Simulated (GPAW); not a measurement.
# Re (Rhenium) (P6_3/mmc) in GPAW: relaxation of cell and atoms with TASK

Aim: the relaxation of cell and atoms of Re (Rhenium) with TASK.

Everything below comes from runs of GPAW 26.7.0. Logs are shortened: lines on timing, memory, paths and dates and some standing lists are left out, and cuts for length are marked. The log counts tension as positive stress, the text compression.

## (1) The structure

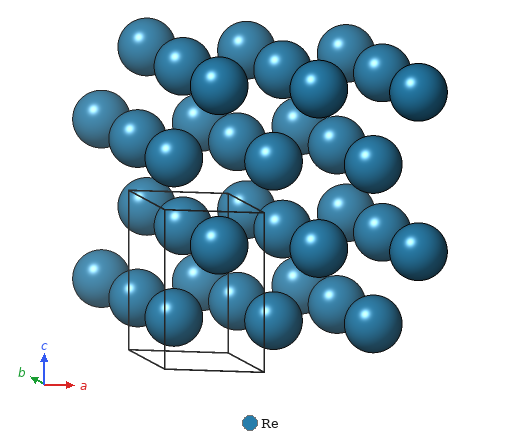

The structure, seen slightly off an axis (rhenium blue).

## (2) Relaxation of cell and atoms, TASK

Input file run.py:

```python
from ase import Atoms
from ase.filters import FrechetCellFilter
from ase.io import write
from ase.optimize import LBFGS
from gpaw import GPAW, PW

atoms = Atoms(['Re', 'Re'],
              cell=[[2.7608, 0.0, 0.0],
                    [-1.3804, 2.3909229348, 0.0],
                    [0.0, 0.0, 4.4582]],
              scaled_positions=[[0.6666666667, 0.3333333333, 0.75],
                                [0.3333333333, 0.6666666667, 0.25]],
              pbc=True)

calc = GPAW(mode=PW(600),
            xc='MGGA_X_TASK+LDA_C_PW',
            kpts={'size': (8, 8, 4), 'gamma': True},
            occupations={'name': 'fermi-dirac', 'width': 0.05},
            nbands=26,
            convergence={'density': 1e-06, 'energy': 1e-06, 'eigenstates': 1e-10},
            maxiter=150,
            txt='gpaw.txt')
atoms.calc = calc
opt = LBFGS(FrechetCellFilter(atoms), trajectory='relax.traj', logfile='-')
done = opt.run(fmax=0.02, steps=40)
calc.write('gs.gpw')
write('result.traj', atoms)
print('Converged:', done)
print('Cell:', atoms.cell.cellpar().round(4))
print('Volume:', round(atoms.get_volume(), 4))
print(atoms.get_scaled_positions().round(5))
```

Potentials or basis: GPAW PAW data sets (gpaw-data 1.2.1), pw.

The run is started by

```bash
OMP_NUM_THREADS=1 python run.py
```

gpaw.txt:

```text
__  _  _
 | _ |_)|_||  |
 |__||  | ||/\| - 26.7.0

Input parameters:
  mode=PW(ecut=600.0),
  convergence={'density': 1e-06, 'energy': 1e-06, 'eigenstates': 1e-10},
  kpts=MonkhorstPack(size=(8, 8, 4), gamma=True),
  maxiter=150,
  nbands=26,
  occupations=Occupations(name='fermi-dirac', width=0.05),
  xc=XC(name='MGGA_X_TASK+LDA_C_PW')

Diagonalizing LCAO Hamiltonian
Converting LCAO to pw mode

          Re

        Re

Atoms  # Å, Bohr magnetons
|   | symbol |         x |        y |        z |    initial magnetic moments |
|---|--------|-----------|----------|----------|-----------------------------|
| 0 |     Re |  1.380400 | 0.796974 | 3.343650 | ( 0.0000,  0.0000,  0.0000) |
| 1 |     Re | -0.000000 | 1.593949 | 1.114550 | ( 0.0000,  0.0000,  0.0000) |

Unit cell  # Å
| periodic |         x |        y |        z |  lengths |     angles |
|----------|-----------|----------|----------|----------|------------|
|      yes |  2.760800 | 0.000000 | 0.000000 | 2.760800 |  90.000000 |
|      yes | -1.380400 | 2.390923 | 0.000000 | 2.760800 |  90.000000 |
|      yes |  0.000000 | 0.000000 | 4.458200 | 4.458200 | 120.000000 |

Number of symmetries: 12
Symmetry operations  # r_c * U_cc + t_c -> r_c
|    | kind |            matrix            |
|----|------|------------------------------|
|  0 |  σ   |  1, 1, 0,  0,-1, 0,  0, 0, 1 |
|  1 |  S6  |  1, 1, 0, -1, 0, 0,  0, 0,-1 |
|  2 |  E   |  1, 0, 0,  0, 1, 0,  0, 0, 1 |
|  3 |  C2  |  1, 0, 0, -1,-1, 0,  0, 0,-1 |
|  4 |  C2  |  0, 1, 0,  1, 0, 0,  0, 0,-1 |
|  5 |  C3  |  0, 1, 0, -1,-1, 0,  0, 0, 1 |
|  6 |  S6  |  0,-1, 0,  1, 1, 0,  0, 0,-1 |
|  7 |  σ   |  0,-1, 0, -1, 0, 0,  0, 0, 1 |
|  8 |  σ   | -1, 0, 0,  1, 1, 0,  0, 0, 1 |
|  9 |  i   | -1, 0, 0,  0,-1, 0,  0, 0,-1 |
| 10 |  C3  | -1,-1, 0,  1, 0, 0,  0, 0, 1 |
| 11 |  C2  | -1,-1, 0,  0, 1, 0,  0, 0,-1 |
[... 150 lines left out ...]
|          5 |       -29.835 |     2.000 |
|          6 |         3.093 |     2.000 |
|          7 |         6.704 |     2.000 |
|          8 |        12.225 |     2.000 |
|          9 |        12.274 |     2.000 |
|         10 |        12.274 |     2.000 |
[... 8 lines left out ...]
|         19 |        29.193 |     0.000 |
|         20 |        31.403 |     0.000 |
|        ... |               |           |
|         25 |        38.850 |     0.000 |

No gap
No difference between direct/indirect transitions

Stress tensor  # eV/Ang^3
|         x |         y |         z |
|-----------|-----------|-----------|
|  0.003619 | -0.000000 |  0.000000 |
| -0.000000 |  0.003619 |  0.000000 |
|  0.000000 |  0.000000 | -0.024404 |

Forces  # eV/Ang
|        x |        y |        z |
|----------|----------|----------|
|  0.00000 | -0.00000 |  0.00005 |  # Re   0
| -0.00000 |  0.00000 | -0.00005 |  # Re   1

Interpolating wave functions to new cell

          Re

        Re

Atoms  # Å, Bohr magnetons
|   | symbol |         x |        y |        z |    initial magnetic moments |
|---|--------|-----------|----------|----------|-----------------------------|
| 0 |     Re |  1.379875 | 0.796671 | 3.352238 | ( 0.0000,  0.0000,  0.0000) |
| 1 |     Re | -0.000000 | 1.593342 | 1.117412 | ( 0.0000,  0.0000,  0.0000) |

Unit cell  # Å
| periodic |         x |        y |        z |  lengths |     angles |
|----------|-----------|----------|----------|----------|------------|
|      yes |  2.759750 | 0.000000 | 0.000000 | 2.759750 |  90.000000 |
|      yes | -1.379875 | 2.390014 | 0.000000 | 2.759750 |  90.000000 |
|      yes |  0.000000 | 0.000000 | 4.469649 | 4.469649 | 120.000000 |

Number of symmetries: 12
Symmetry operations  # r_c * U_cc + t_c -> r_c
|    | kind |            matrix            |
|----|------|------------------------------|
|  0 |  σ   |  1, 1, 0,  0,-1, 0,  0, 0, 1 |
|  1 |  S6  |  1, 1, 0, -1, 0, 0,  0, 0,-1 |
|  2 |  E   |  1, 0, 0,  0, 1, 0,  0, 0, 1 |
|  3 |  C2  |  1, 0, 0, -1,-1, 0,  0, 0,-1 |
|  4 |  C2  |  0, 1, 0,  1, 0, 0,  0, 0,-1 |
|  5 |  C3  |  0, 1, 0, -1,-1, 0,  0, 0, 1 |
|  6 |  S6  |  0,-1, 0,  1, 1, 0,  0, 0,-1 |
|  7 |  σ   |  0,-1, 0, -1, 0, 0,  0, 0, 1 |
|  8 |  σ   | -1, 0, 0,  1, 1, 0,  0, 0, 1 |
|  9 |  i   | -1, 0, 0,  0,-1, 0,  0, 0,-1 |
| 10 |  C3  | -1,-1, 0,  1, 0, 0,  0, 0, 1 |
| 11 |  C2  | -1,-1, 0,  0, 1, 0,  0, 0,-1 |
[... 156 lines left out ...]
|          5 |       -29.881 |     2.000 |
|          6 |         3.072 |     2.000 |
|          7 |         6.680 |     2.000 |
|          8 |        12.158 |     2.000 |
|          9 |        12.252 |     2.000 |
|         10 |        12.252 |     2.000 |
[... 8 lines left out ...]
|         19 |        29.175 |     0.000 |
|         20 |        31.324 |     0.000 |
|        ... |               |           |
|         25 |        39.610 |     0.000 |

No gap
No difference between direct/indirect transitions

Stress tensor  # eV/Ang^3
|        x |        y |         z |
|----------|----------|-----------|
| 0.004646 | 0.000000 |  0.000000 |
| 0.000000 | 0.004646 |  0.000000 |
| 0.000000 | 0.000000 | -0.014049 |

Forces  # eV/Ang
|       x |        y |        z |
|---------|----------|----------|
| 0.00000 | -0.00000 |  0.00004 |  # Re   0
| 0.00000 |  0.00000 | -0.00004 |  # Re   1

Interpolating wave functions to new cell

          Re

        Re

Atoms  # Å, Bohr magnetons
|   | symbol |         x |        y |        z |    initial magnetic moments |
|---|--------|-----------|----------|----------|-----------------------------|
| 0 |     Re |  1.378092 | 0.795642 | 3.366000 | ( 0.0000,  0.0000,  0.0000) |
| 1 |     Re | -0.000000 | 1.591283 | 1.121997 | ( 0.0000,  0.0000,  0.0000) |

Unit cell  # Å
| periodic |         x |         y |         z |  lengths |     angles |
|----------|-----------|-----------|-----------|----------|------------|
|      yes |  2.756183 | -0.000000 | -0.000000 | 2.756183 |  90.000000 |
|      yes | -1.378092 |  2.386925 | -0.000000 | 2.756183 |  90.000000 |
|      yes |  0.000000 | -0.000000 |  4.487997 | 4.487997 | 120.000000 |

Number of symmetries: 12
Symmetry operations  # r_c * U_cc + t_c -> r_c
|    | kind |            matrix            |
|----|------|------------------------------|
|  0 |  σ   |  1, 1, 0,  0,-1, 0,  0, 0, 1 |
|  1 |  S6  |  1, 1, 0, -1, 0, 0,  0, 0,-1 |
|  2 |  E   |  1, 0, 0,  0, 1, 0,  0, 0, 1 |
|  3 |  C2  |  1, 0, 0, -1,-1, 0,  0, 0,-1 |
|  4 |  C2  |  0, 1, 0,  1, 0, 0,  0, 0,-1 |
|  5 |  C3  |  0, 1, 0, -1,-1, 0,  0, 0, 1 |
|  6 |  S6  |  0,-1, 0,  1, 1, 0,  0, 0,-1 |
|  7 |  σ   |  0,-1, 0, -1, 0, 0,  0, 0, 1 |
|  8 |  σ   | -1, 0, 0,  1, 1, 0,  0, 0, 1 |
|  9 |  i   | -1, 0, 0,  0,-1, 0,  0, 0,-1 |
| 10 |  C3  | -1,-1, 0,  1, 0, 0,  0, 0, 1 |
| 11 |  C2  | -1,-1, 0,  0, 1, 0,  0, 0,-1 |
[... 194 lines left out ...]
          Re

        Re

Atoms  # Å, Bohr magnetons
|   | symbol |         x |        y |        z |    initial magnetic moments |
|---|--------|-----------|----------|----------|-----------------------------|
| 0 |     Re |  1.377753 | 0.795446 | 3.366282 | ( 0.0000,  0.0000,  0.0000) |
| 1 |     Re | -0.000000 | 1.590892 | 1.122090 | ( 0.0000,  0.0000,  0.0000) |

Unit cell  # Å
| periodic |         x |         y |         z |  lengths |     angles |
|----------|-----------|-----------|-----------|----------|------------|
|      yes |  2.755506 |  0.000000 | -0.000000 | 2.755506 |  90.000000 |
|      yes | -1.377753 |  2.386338 | -0.000000 | 2.755506 |  90.000000 |
|      yes |  0.000000 | -0.000000 |  4.488372 | 4.488372 | 120.000000 |

Number of symmetries: 12
Symmetry operations  # r_c * U_cc + t_c -> r_c
|    | kind |            matrix            |
|----|------|------------------------------|
|  0 |  σ   |  1, 1, 0,  0,-1, 0,  0, 0, 1 |
|  1 |  S6  |  1, 1, 0, -1, 0, 0,  0, 0,-1 |
|  2 |  E   |  1, 0, 0,  0, 1, 0,  0, 0, 1 |
|  3 |  C2  |  1, 0, 0, -1,-1, 0,  0, 0,-1 |
|  4 |  C2  |  0, 1, 0,  1, 0, 0,  0, 0,-1 |
|  5 |  C3  |  0, 1, 0, -1,-1, 0,  0, 0, 1 |
|  6 |  S6  |  0,-1, 0,  1, 1, 0,  0, 0,-1 |
|  7 |  σ   |  0,-1, 0, -1, 0, 0,  0, 0, 1 |
|  8 |  σ   | -1, 0, 0,  1, 1, 0,  0, 0, 1 |
|  9 |  i   | -1, 0, 0,  0,-1, 0,  0, 0,-1 |
| 10 |  C3  | -1,-1, 0,  1, 0, 0,  0, 0, 1 |
| 11 |  C2  | -1,-1, 0,  0, 1, 0,  0, 0,-1 |
[... 108 lines left out ...]
SCF iterations
|iter     | |      energy | eigst |  dens |
|---------|-|-------------|-------|-------|
|iter:   1| |   44.254813 | +1.59 |       |
|iter:   2| |  102.077206 | -0.59 | -0.63 |
|iter:   3| |   98.336100 | -0.05 | -1.25 |
|iter:   4| |   98.281692 | -1.78 | -1.35 |
|iter:   5| |   98.478298 | -1.99 | -1.37 |
|iter:   6| |   98.194609 | -2.15 | -1.61 |
|iter:   7| |   98.181034 | -4.19 | -2.38 |
|iter:   8| |   97.981647 | -3.64 | -2.40 |
|iter:   9| |   97.903137 | -4.61 | -2.52 |
|iter:  10| |   97.808363 | -4.45 | -2.47 |
|iter:  11| |   97.699143 | -3.89 | -2.46 |
|iter:  12| |   96.966807 | -2.02 | -2.71 |
|iter:  13| |   96.974639 | -3.93 | -2.86 |
|iter:  14| |   96.966163 | -3.01 | -2.97 |
|iter:  15| |   96.966199 | -4.91 | -3.78 |
|iter:  16| |   96.966151 | -5.69 | -3.96 |
|iter:  17| |   96.966133 | -6.19 | -4.24 |
|iter:  18| |   96.966130c| -7.20 | -4.62 |
|iter:  19| |   96.966129c| -7.73 | -4.84 |
|iter:  20| |   96.966128c| -7.74 | -5.08 |
|iter:  21| |   96.966128c| -9.60 | -6.26c|
|iter:  22| |   96.966128c|-10.39c| -6.62c|

Converged in 22 steps
Energy contributions relative to reference atoms: (reference = -907375.111031)

Energy contributions:
  Kinetic:          44.017860
  Coulomb:         -45.227047
  Zero:              0.356609
  External:          0.000000
  Xc:               97.825586
  Entropy:          -0.013761
  Spinorbit:         0.000000
  ----------------------------
  Free energy:      96.959248
  Extrapolated:     96.966128

dipole moment: (-0.000000, -0.000000, -0.000001)  # |e|*Ang
[... 7 lines left out ...]
|          5 |       -29.916 |     2.000 |
|          6 |         3.058 |     2.000 |
|          7 |         6.657 |     2.000 |
|          8 |        12.065 |     2.000 |
|          9 |        12.246 |     2.000 |
|         10 |        12.246 |     2.000 |
[... 8 lines left out ...]
|         19 |        29.184 |     0.000 |
|         20 |        31.220 |     0.000 |
|        ... |               |           |
|         25 |        38.990 |     0.000 |

No gap
No difference between direct/indirect transitions

Stress tensor  # eV/Ang^3
|         x |         y |         z |
|-----------|-----------|-----------|
|  0.000587 |  0.000000 |  0.000000 |
| -0.000000 |  0.000587 | -0.000000 |
|  0.000000 | -0.000000 |  0.000381 |

Forces  # eV/Ang
|        x |       y |        z |
|----------|---------|----------|
|  0.00000 | 0.00000 |  0.00002 |  # Re   0
| -0.00000 | 0.00000 | -0.00002 |  # Re   1

# Writing to gs.gpw (mode='')
```

Run time: 4.3 min. Hardware: 1 thread of AMD EPYC 7B13 (Zen 3), shared host; peak memory 0.62 GiB.

What came out:

```yaml
Free_energy: 96.9592 eV
Relaxed_volume: 14.76 Å³/atom
Relaxed_cell: a = 2.756 Å, b = 2.756 Å, c = 4.488 Å, α = 90.00°, β = 90.00°, γ = 120.00°
Space_group_after_relaxing: P6_3/mmc (No. 194)
Energy_gained_by_relaxing: 1.8 meV/atom
Ionic_steps: 4
Pressure_after_relaxing: -0.1 GPa
Band_gap_on_the_k_mesh: none (metal or under the smearing width)
```

Step by step:
| step | energy change (eV) | largest force (eV/Å) | pressure (GPa) | volume (Å³) |
| --- | --- | --- | --- | --- |
| 1 | 0.0000 | 0.0001 | 0.92 | 29.43 |
| 2 | -0.0019 | 0.0000 | 0.25 | 29.48 |
| 3 | -0.0035 | 0.0000 | -0.24 | 29.53 |
| 4 | -0.0035 | 0.0000 | -0.08 | 29.51 |

Final structure:
```
CELL_PARAMETERS angstrom
2.75551 0.00000 0.00000
-1.37775 2.38634 0.00000
0.00000 0.00000 4.48837
ATOMIC_POSITIONS crystal
Re 0.66667 0.33333 0.75000
Re 0.33333 0.66667 0.25000
```

Levels at points of the mesh, in eV from the Fermi level:
```csv
k point,band 10,band 11,band 12,band 13,band 14,band 15,band 16,band 17
"(0.00, 0.00, 0.00)",-1.60,-1.60,-0.75,-0.75,0.36,0.36,0.57,3.71
"(0.00, 0.00, 0.50)",-2.63,-1.72,-1.72,-1.72,-1.72,2.81,2.81,2.81
"(0.50, 0.50, 0.00)",-1.91,-1.84,-1.53,-0.69,4.38,4.70,4.92,6.57
"(0.50, 0.50, 0.50)",-4.45,0.55,0.55,1.01,1.01,4.70,4.70,5.17
```

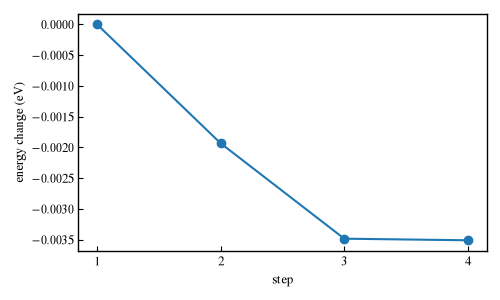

Energy along the run.

Caveat: the grids may change between steps; the PAW data sets were made with another functional, which shifts forces and pressure a little.
